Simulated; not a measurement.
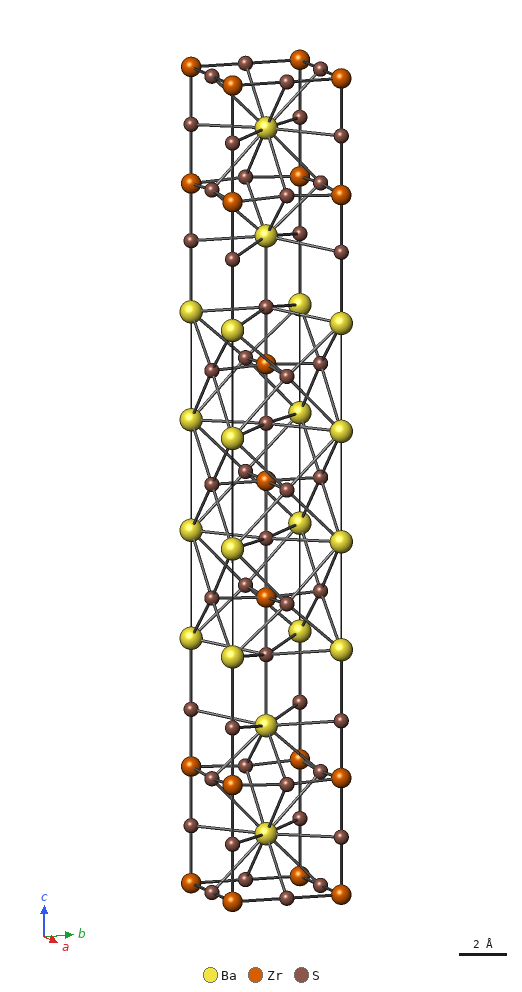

Crystal structure, ball-and-stick style, seen slightly off an axis. The lines enclose the conventional unit cell; boundary atoms appear with their images.

Ba₄Zr₃S₁₀, space group I4/mmm (No. 139), a = 5.021 Å, b = 5.021 Å, c = 35.761 Å, α = 90.00°, β = 90.00°, γ = 90.00°. Origin of the cell: a structure listed in the Materials Project. Earlier steps of the study may have refined or changed the cell and positions. It was the input of a calculation with the program.

This one geometry was computed with an electronic-structure code (DFT, plane waves, PAW) at four levels of theory: r2SCAN, HSE06, PBE with spin-orbit coupling and PBE. It was relaxed beforehand with r2SCAN.

How does the band gap change with the level of theory?

Answer. PBE with spin-orbit coupling: a gap of 0.47 eV, indirect; PBE: a gap of 0.48 eV, indirect; r2SCAN: a gap of 0.77 eV, indirect; HSE06: a gap of 1.21 eV, indirect.

Collect the results in a table.

Answer.
| level | cutoff (eV) | k-mesh of the run's cell | gap (eV) | pressure (GPa) |
| --- | --- | --- | --- | --- |
| r2SCAN | 500 | 8×8×8 | 0.77 | 0.0 |
| HSE06 | 420 | 4×4×4 | 1.21 | -0.7 |
| PBE with spin-orbit coupling | 420 | 8×8×8 | 0.47 | 0.3 |
| PBE | 420 | 8×8×8 | 0.48 | 0.3 |

Gaps are taken on the k-mesh, the band path or extra points of each run.

Cost: 4 timed runs behind this (inputs of 17 atoms) needed 33 s to 8.7 min of wall time each, on one NVIDIA H100 GPU, with 2 threads of AMD EPYC 7R13 (Zen 3). Among them: PBE band structure, 33 s; r2SCAN single point, 38 s; HSE06 single point, 8.7 min. The times give a sense of scale, and aren't a controlled comparison. The hosts were shared, so the times are rough. The program was a development build.
